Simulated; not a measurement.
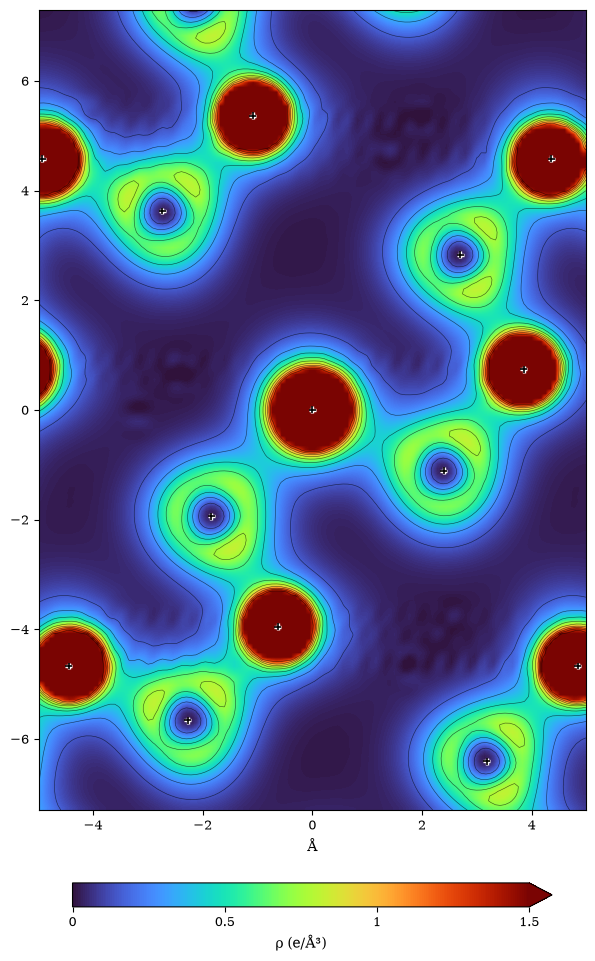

The valence pseudo-density on a plane through atoms (crosses mark nuclei in the plane).

The calculation used DFT PBE, scalar-relativistic, plane waves, PAW.

Candidates:
A. Ga17SbP18 (cell with a defect), a = 9.28 Å, b = 9.28 Å, c = 9.28 Å, α = 77.73°, β = 77.73°, γ = 77.73°. 
B. Al2O3, a = 4.81 Å, b = 4.81 Å, c = 13.12 Å, α = 90.00°, β = 90.00°, γ = 120.00°. Space group R-3; not relaxed (largest force 1.1 eV/Å).

**Which system is this?**

Candidate A: Ga17SbP18 on the (101̄) plane of the calculation cell, which holds Sb, Ga and P. Ga–P (2.35 Å): ρ is about 0.53 e/Å³ halfway. Sb–P (2.64 Å): ρ at the midpoint is about 0.44 e/Å³.

Cost: of two timed runs behind this (inputs of 10 to 36 atoms), the shorter needed 4 s of wall time and the longer 2.5 min, on 2 to 4 threads of Arm Neoverse V2. The hosts were shared, so the times are rough. The program was a development build.
